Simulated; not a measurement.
Run report: HfRuP, band-structure calculation (part 1 of 2)

System: HfRuP (9 atoms in the cell).
Method: DFT PBE, spin-orbit coupling, plane waves, PAW.

The structure derives from a Materials Project entry. Figures and captions count atoms from 1; the log counts them from 0 in places.

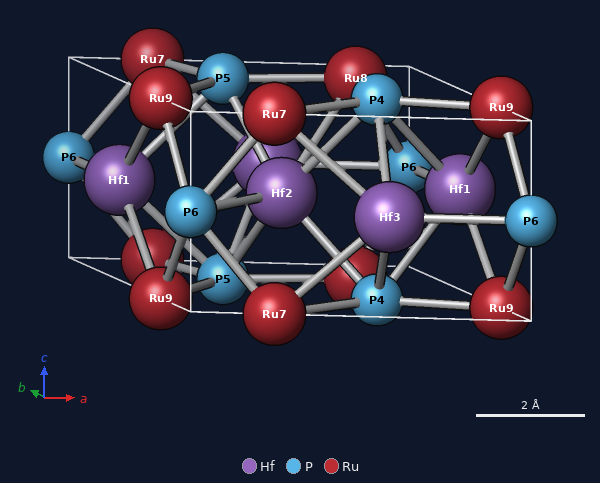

Figure 1. The input geometry (ball-and-stick view of the cell of the calculation, seen slightly off an axis; atoms are numbered from 1 in the order of the input).

The input:
```yaml
crystal:
  lattice:
    - [6.4362373997, 0.0, 0.0]
    - [-3.2181186998, 5.5739450929, 0.0]
    - [0.0, 0.0, 3.789405912]
  atoms:
    - { symbol: Hf, position: [0.0, 0.5841180749, 0.5] }
    - { symbol: Hf, position: [0.4158819251, 0.4158819251, 0.5] }
    - { symbol: Hf, position: [0.5841180749, 0.0, 0.5] }
    - { symbol: P, position: [0.6666666667, 0.3333333333, 0.0] }
    - { symbol: P, position: [0.3333333333, 0.6666666667, 0.0] }
    - { symbol: P, position: [0.0, 0.0, 0.5] }
    - { symbol: Ru, position: [0.245908777, 0.0, 0.0] }
    - { symbol: Ru, position: [0.754091223, 0.754091223, 0.0] }
    - { symbol: Ru, position: [0.0, 0.245908777, 0.0] }
basis:
  ecutwfc: 420
kpoints:
  mp_grid: { grid: [6, 6, 10] }
  band_path:
    path:
      - [[0.0, 0.0, 0.0], [0.5, 0.0, 0.0], [0.33333333, 0.33333333, 0.0], [0.0, 0.0, 0.0], [0.0, 0.0, 0.5], [0.5, 0.0, 0.5], [0.33333333, 0.33333333, 0.5], [0.0, 0.0, 0.5]]
      - [[0.5, 0.0, 0.5], [0.5, 0.0, 0.0]]
      - [[0.33333333, 0.33333333, 0.5], [0.33333333, 0.33333333, 0.0]]
    npoints: 10
hamiltonian:
  xc: pbe
scf:
  occupations: { method: gaussian, width: 0.1 }
output:
  forces: true
  stress: true
  eigenvalues: true
  populations: true
  dos: { projected: true, de: 0.02 }
  bader: false
  write_density: true
  write_potential: true
  elf: true
  volumetric_format: npy
magnetization:
  noncollinear: true
  spin_orbit: true
```

Hardware: 2 threads of Arm Neoverse V1, 24 GiB of memory available, shared host.

Command:
```bash
dft run input.yaml --threads 2 --pin off --max-ram 5120MiB --backend cpu --events-out ev --progress --plain --runs-dir out
```

What the program printed:
```
Engine: dft, aarch64-unknown-linux-gnu
Pseudopotentials: kind: paw_fr
Pseudopotential: Hf, paw_fr, valence charge 26, recommended cutoff 420 eV (normal), Hf.paw#standard-fr
Pseudopotential: P, paw_fr, valence charge 5, recommended cutoff 420 eV (normal), P.paw#standard-fr
Pseudopotential: Ru, paw_fr, valence charge 16, recommended cutoff 420 eV (normal), Ru.paw#standard-fr
Functional definition: PBE
  parameter kappa = 0.804
  parameter beta = 0.06672455060314922
  exchange = pbe_x(kappa = kappa, mu = beta*pi^2/3)
  correlation = pbe_c(beta = beta)
non-collinear run that drives no moment, with spin-orbit: no starting moment large enough to seed its density (crystal.atoms[].spin), no starting occupations that ask for one, no magnetisation constraint and no magnetic field, so the semilocal B_xc is pinned to zero
Crystal: 9 atoms, lattice volume = 135.946 Å³
Basis set: ecut = 420 eV, 2713 PW (Γ), exchange–correlation on 90×90×54 points (8 copies of the dense FFT grid, shifted against one another)
Bands: 170, of which v1, the nominal top of the filled ones, is band 141 counted from 1 (140 counted from 0)
Symmetry: 12 space group operations + 12 with time reversal
Magnetic group: BNS 189.222 (UNI 1452), of the structure as read, at distance tolerance 5.1e-5 Å
k-points: 42 of 360 (time reversal used)
Projection manifold: j_resolved (fully-relativistic pseudo-atomic orbitals)
Non-local potential: Hf, projectors of the file, l = 0: 3, l = 1: 4, l = 2: 4, l = 3: 6
Non-local potential: P, projectors of the file, l = 0: 2, l = 1: 4, l = 2: 4
Non-local potential: Ru, projectors of the file, l = 0: 3, l = 1: 4, l = 2: 4, l = 3: 2
PAW form: soft (Blöchl's): semilocal exchange-correlation on the pseudo side does not see the compensation charge
PAW one-centre angular grid: Hf, 590 points (default); XC on 64 Gauss nodes
PAW one-centre angular grid: P, 110 points (default); XC on 64 Gauss nodes
PAW one-centre angular grid: Ru, 590 points (default); XC on 64 Gauss nodes
Initial density: superposition of atomic densities (chi_scale 0.1, normalization cell, long waves kept (reshape's long-wave potential 0.01 eV rms))
Initial wavefunctions: pseudopotential atomic-orbital guess
Functional: x = pbe(κ = 0.804, μ = 0.2195149727645171), c = pbe(β = 0.06672455060314922)
SCF iter   1: F=—  HF=-67164.331066 eV  |F-HF|=—  |Δ(HF+E_count)|=         —  Δρ=2.83e-1  dr2=2.74e2  dr2_m=0.00e0 (ungated)  ethr=3.10e-3  |M|=0.00e0 ∫|m|=0.00e0 μB  |m|>n=0.0e0 m-floor=0.0e0 τ_xc=0.0e0  β_m=0.30  ⟨swp⟩=5.3  Hψ=30348  notcnv=0  defer=26
preconditioner: auto → Kerker (q_TF=auto, 2.745 Å⁻¹)  [metal: Δε(μ)=0.002 eV  Ē_g=14.355 eV  σ=0.100 eV  W_gap=0.01  n_scr=44 (ndim 8)  ℏωp=32.6 eV  f_vac=0.000  D(μ)=11.33/eV (n_scr^D=136)]
spin=Noncollinear: Kerker preconditioning applied to the charge; magnetization (m_x, m_y, m_z) channels mix plain (no charge-response kernel on spin).
SCF iter   2: F=—  HF=-67139.009847 eV  |F-HF|=—  |Δ(HF+E_count)|=    2.53e1  Δρ=6.54e-2  dr2=1.47e1  dr2_m=0.00e0 (ungated)  ethr=3.10e-3  |M|=0.00e0 ∫|m|=0.00e0 μB  |m|>n=0.0e0 m-floor=0.0e0 τ_xc=0.0e0  β_m=0.33  ⟨swp⟩=3.8  Hψ=15590  notcnv=0  defer=776
SCF iter   3: F=—  HF=-67137.479582 eV  |F-HF|=—  |Δ(HF+E_count)|=    1.53e0  Δρ=3.00e-2  dr2=2.14e0  dr2_m=0.00e0 (ungated)  ethr=3.10e-3  |M|=0.00e0 ∫|m|=0.00e0 μB  |m|>n=0.0e0 m-floor=0.0e0 τ_xc=0.0e0  β_m=0.46  ⟨swp⟩=3.2  Hψ=12330  notcnv=0  defer=892
SCF iter   4: F=—  HF=-67137.432912 eV  |F-HF|=—  |Δ(HF+E_count)|=   4.67e-2  Δρ=1.49e-2  dr2=4.35e-1  dr2_m=0.00e0 (ungated)  ethr=1.52e-3  |M|=0.00e0 ∫|m|=0.00e0 μB  |m|>n=0.0e0 m-floor=0.0e0 τ_xc=0.0e0  β_m=0.55  ⟨swp⟩=2.9  Hψ=8479  notcnv=0  defer=892
SCF iter   5: F=—  HF=-67137.394397 eV  |F-HF|=—  |Δ(HF+E_count)|=   3.85e-2  Δρ=4.83e-3  dr2=3.68e-2  dr2_m=0.00e0 (ungated)  ethr=3.09e-4  |M|=0.00e0 ∫|m|=0.00e0 μB  |m|>n=0.0e0 m-floor=0.0e0 τ_xc=0.0e0  β_m=0.77  ⟨swp⟩=2.1  Hψ=13820  notcnv=0  defer=886
SCF iter   6: F=—  HF=-67137.384647 eV  |F-HF|=—  |Δ(HF+E_count)|=   9.75e-3  Δρ=1.37e-3  dr2=4.97e-3  dr2_m=0.00e0 (ungated)  ethr=2.61e-5  |M|=0.00e0 ∫|m|=0.00e0 μB  |m|>n=0.0e0 m-floor=0.0e0 τ_xc=0.0e0  β_m=0.73  ⟨swp⟩=2.5  Hψ=12745  notcnv=0  defer=876
SCF iter   7: F=—  HF=-67137.383308 eV  |F-HF|=—  |Δ(HF+E_count)|=   1.34e-3  Δρ=5.09e-4  dr2=9.06e-4  dr2_m=0.00e0 (ungated)  ethr=3.53e-6  |M|=0.00e0 ∫|m|=0.00e0 μB  |m|>n=0.0e0 m-floor=0.0e0 τ_xc=0.0e0  β_m=0.87  ⟨swp⟩=2.0  Hψ=11985  notcnv=0  defer=876
SCF iter   8: F=—  HF=-67137.383431 eV  |F-HF|=—  |Δ(HF+E_count)|=   1.23e-4  Δρ=1.63e-4  dr2=7.08e-5  dr2_m=0.00e0 (ungated)  ethr=6.43e-7  |M|=0.00e0 ∫|m|=0.00e0 μB  |m|>n=0.0e0 m-floor=0.0e0 τ_xc=0.0e0  β_m=0.93  ⟨swp⟩=2.0  Hψ=11956  notcnv=0  defer=876
SCF iter   9: F=—  HF=-67137.383423 eV  |F-HF|=—  |Δ(HF+E_count)|=   8.35e-6  Δρ=5.02e-5  dr2=8.12e-6  dr2_m=0.00e0 (ungated)  ethr=5.02e-8  |M|=0.00e0 ∫|m|=0.00e0 μB  |m|>n=0.0e0 m-floor=0.0e0 τ_xc=0.0e0  β_m=0.97  ⟨swp⟩=2.0  Hψ=11970  notcnv=0  defer=876
SCF iter  10: F=—  HF=-67137.383421 eV  |F-HF|=—  |Δ(HF+E_count)|=   1.66e-6  Δρ=1.58e-5  dr2=2.83e-7  dr2_m=0.00e0 (ungated)  ethr=5.76e-9  |M|=0.00e0 ∫|m|=0.00e0 μB  |m|>n=0.0e0 m-floor=0.0e0 τ_xc=0.0e0  β_m=0.98  ⟨swp⟩=2.0  Hψ=12006  notcnv=0  defer=876
SCF iter  11: F=-67137.383421 eV  HF=-67137.383421 eV  |F-HF|=3.94e-9  |Δ(HF+E_count)|=   1.09e-7  Δρ=2.87e-6  dr2=1.08e-8  dr2_m=0.00e0 (ungated)  ethr=7.09e-11  |M|=0.00e0 ∫|m|=0.00e0 μB  |m|>n=0.0e0 m-floor=0.0e0 τ_xc=0.0e0  ⟨swp⟩=16.2  Hψ=59952  notcnv=0
SCF 1 converged in 11 iterations: F = -67137.383421 eV  dr2 = 1.08e-8
  Residual-converged pass: ⟨swp⟩=1.3  Hψ=7591  notcnv=0  max |occ|·‖R‖ = 7.0e-9 eV (tolerance 1.0e-8 eV)  dr2=1.08e-8  dr2_m=0.00e0 (ungated)  dr2_onsite=1.56e-9  max |Δocc| = 1.9e-11
  greatest PAW one-centre occupation: 0.998 electrons in one spin orbital (limit 2), on the Hf atom at site 1 (counted from 0), in its partial waves of l = 0
```

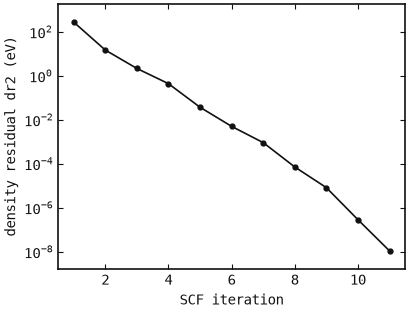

Figure 2. Convergence of the self-consistent field: density residual dr2 against the SCF iteration. The residual falls at every step.

```
NSCF: frozen V_eff on 93 k-points
SCF converged after 11 iterations
Magnetization: |M| = 0.0000 μB,  M = (+0.0000, +0.0000, +0.0000) μB
Absolute magnetization: 0.0000 μB (∫|m|)
  site 0: m = (+0.0000, +0.0000, +0.0000) μB, |m| = 0.0000 μB  (R = 1.10 Å)
  site 1: m = (+0.0000, +0.0000, +0.0000) μB, |m| = 0.0000 μB  (R = 1.10 Å)
  site 2: m = (+0.0000, +0.0000, +0.0000) μB, |m| = 0.0000 μB  (R = 1.10 Å)
  site 3: m = (+0.0000, +0.0000, +0.0000) μB, |m| = 0.0000 μB  (R = 1.02 Å)
  site 4: m = (+0.0000, +0.0000, +0.0000) μB, |m| = 0.0000 μB  (R = 1.02 Å)
  site 5: m = (+0.0000, +0.0000, +0.0000) μB, |m| = 0.0000 μB  (R = 1.02 Å)
  site 6: m = (+0.0000, +0.0000, +0.0000) μB, |m| = 0.0000 μB  (R = 1.02 Å)
  site 7: m = (+0.0000, +0.0000, +0.0000) μB, |m| = 0.0000 μB  (R = 1.02 Å)
  site 8: m = (+0.0000, +0.0000, +0.0000) μB, |m| = 0.0000 μB  (R = 1.02 Å)
Free energy (F): -67137.383421 eV
Harris-Foulkes:  -67137.383421 eV  (|F-HF|=3.94e-9)
Internal energy: -67137.348919 eV  (E = F + TS)
E sigma→0 (E₀):  -67137.366170 eV
Entropy (-TS):   -0.034502 eV (-3.834 meV/atom)
Fermi energy:    20.893746 eV
--- Per-component energies (eV) ---
  E_band       = 71.022165
  E_kinetic    = 3045.553522
  E_local      = -20218.636309  (includes V_loc(G=0)·N_el)
  E_nonlocal   = -2608.427627
  E_hartree    = 8989.587238
  E_xc         = -1664.689705
  E_vxc        = -1711.621316  (∫ρ·V_xc dr)
  E_paw        = -32931.929742  (= ΣΔE_a)
  E_vpaw       = 3584.988291  (= ΣTr[D̂ρ^β])
  E_aug_tail   = -0.000517  (compensation charges beyond the density's cutoff)
  E_ewald      = -21748.805777
  E_smearing   = -0.034502  (= −TS)
  E_closure    = 0.000000  (closes the sum)
  Σ components = -67137.383421   (vs F -67137.383421, Δ=0.00e0)
--- Forces (eV/Å), atoms counted from 1 ---
  atom   1  Hf    -0.00374819     0.00649206     0.00000000
  atom   2  Hf    -0.00374819    -0.00649206     0.00000000
  atom   3  Hf     0.00749639    -0.00000000     0.00000000
  atom   4  P     -0.00000000     0.00000000     0.00000000
  atom   5  P     -0.00000000     0.00000000     0.00000000
  atom   6  P      0.00000000    -0.00000000     0.00000000
  atom   7  Ru     0.02016036    -0.00000000     0.00000000
  atom   8  Ru    -0.01008018    -0.01745939     0.00000000
  atom   9  Ru    -0.01008018     0.01745939     0.00000000
  max |Σ_I F_I| component: 8.85e-17 eV/Å
--- Stress (GPa, compression-positive) ---
       -0.213853      -0.000000       0.000000
       -0.000000      -0.213853       0.000000
        0.000000       0.000000      -0.228812
  P = ⅓ Tr σ = -0.2188 GPa (-2.188 kbar)
--- Band table (eV; the first three rows and the last of 42) ---
  k-point 0: bands = ["-51.7632", "-51.7632", "-51.7275", "-51.7275", "-51.7275", "-51.7275", "-41.1954", "-41.1954", "-41.1808", "-41.1808", "-41.1808", "-41.1808", "-24.1733", "-24.1733", "-24.1605", "-24.1605", "-24.0785", "-24.0785", "-20.9465", "-20.9465", "-20.8916", "-20.8916", "-20.7226", "-20.7226", "-20.6744", "-20.6744", "-20.6562", "-20.6562", "-20.6226", "-20.6226", "-15.5760", "-15.5760", "-15.5726", "-15.5726", "-15.5128", "-15.5128", "-8.0343", "-8.0343", "-7.9472", "-7.9472",
      "-7.8805", "-7.8805", "-7.8272", "-7.8272", "-7.8052", "-7.8052", "-7.7081", "-7.7081", "7.5855", "7.5855", "7.8606", "7.8606", "7.8705", "7.8705", "7.8711", "7.8711", "7.8904", "7.8904", "7.8925", "7.8925", "7.8949", "7.8949", "7.8972", "7.8972", "7.8977", "7.8977", "7.9228", "7.9228", "9.0382", "9.0382", "9.4121", "9.4121", "9.5990", "9.5990", "9.6097", "9.6097", "9.6205", "9.6205", "9.6257", "9.6257",
      "9.6292", "9.6292", "9.6347", "9.6347", "9.6364", "9.6364", "9.6387", "9.6387", "9.6392", "9.6392", "9.6400", "9.6400", "9.6436", "9.6436", "9.9015", "9.9015", "14.2620", "14.2620", "14.3274", "14.3274", "14.8237", "14.8237", "15.0312", "15.0312", "15.1669", "15.1669", "15.8465", "15.8465", "16.2394", "16.2394", "16.4479", "16.4479", "16.5821", "16.5821", "17.2782", "17.2782", "17.3419", "17.3419", "17.8467", "17.8467",
      "18.0182", "18.0182", "18.0759", "18.0759", "18.3443", "18.3443", "18.6252", "18.6252", "18.6363", "18.6363", "18.7326", "18.7326", "18.7992", "18.7992", "20.4171", "20.4171", "20.7790", "20.7790", "20.8727", "20.8727", "20.9112", "20.9112", "21.2688", "21.2688", "21.6561", "21.6561", "21.8317", "21.8317", "21.9073", "21.9073", "22.4724", "22.4724", "22.5200", "22.5200", "23.3622", "23.3622", "23.8411", "23.8411", "24.0542", "24.0542",
      "24.2277", "24.2277", "24.3881", "24.3881", "24.4989", "24.4989", "24.5075", "24.5075", "24.6121", "24.6121"]
```

Timing: the PBE single point with spin-orbit coupling behind this (9 atoms in its input) needed 12 min (wall time) on 2 threads of Arm Neoverse V1. The machine was shared, and the program was a development build.
